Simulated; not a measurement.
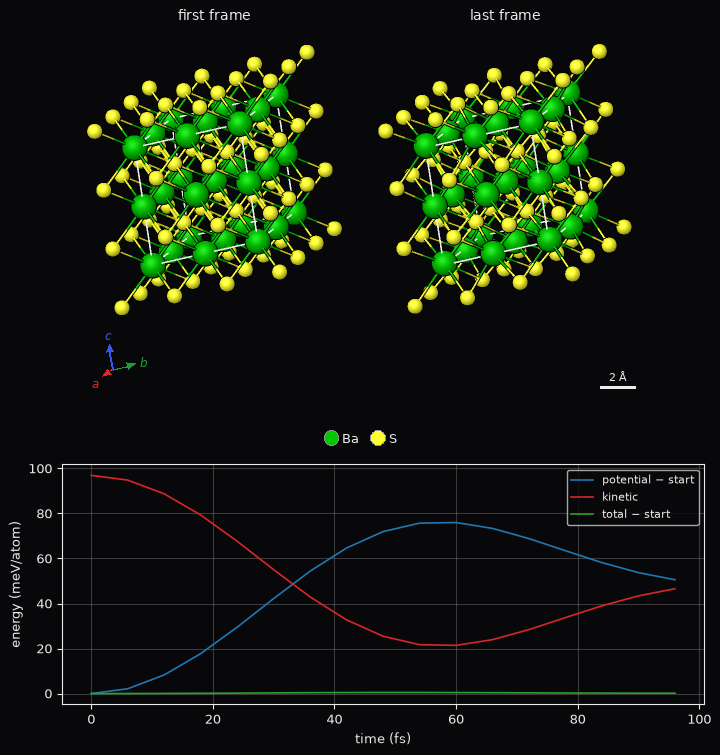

Molecular dynamics of a 16-atom cell of BaS (set up in Fm-3m), 96 fs long. The picture is a ball-and-stick view of the reduced simulation cell, seen slightly off an axis. Bonds to atoms that aren't drawn are left out. Lengths and directions refer to the drawn axes.

Computed with an electronic-structure code, DFT PBEsol, scalar-relativistic, plane waves, PAW. Set-up: plane-wave cutoff 420 eV; k-point mesh 2 × 2 × 2; Fermi-Dirac smearing 0.0689 eV; volume 1.02 times that of the reference cell; constant energy (NVE); velocities drawn for 800 K; time step 6 fs.

Question: How well is the energy conserved, and can the run be trusted?

Answer: The total energy stays between 0 and 0.48 meV per atom of its start. A straight-line fit has a slope that amounts to +0.2 meV per atom over 96 fs (0.4 % of the mean kinetic energy), and the ripple about it is 0.6 % of the kinetic energy's fluctuation. With a drift under 2 % and a ripple under 7 %, the integration is accurate. The time step of 6 fs is long for the fastest vibrations here (lightest element sulfur). The mean temperature in the second half is 260 K (standard deviation 74 K). The first frame carries almost no forces, so kinetic energy first flows into potential energy: the temperature drops from 800 to 177 K within 60 fs, and without a thermostat its mean stays below the start. The potential energy still changes at the end, so equilibrium isn't shown. The potential energy in the second half lies on average 65.8 meV per atom above the first frame. The mean pressure there is −0.8 GPa.

Cost: 80 s on 4 threads of Intel(R) Xeon(R) Platinum 8175M CPU @ 2.50GHz (Skylake/Cascade Lake) (shared host), peak memory 1.3 GiB.
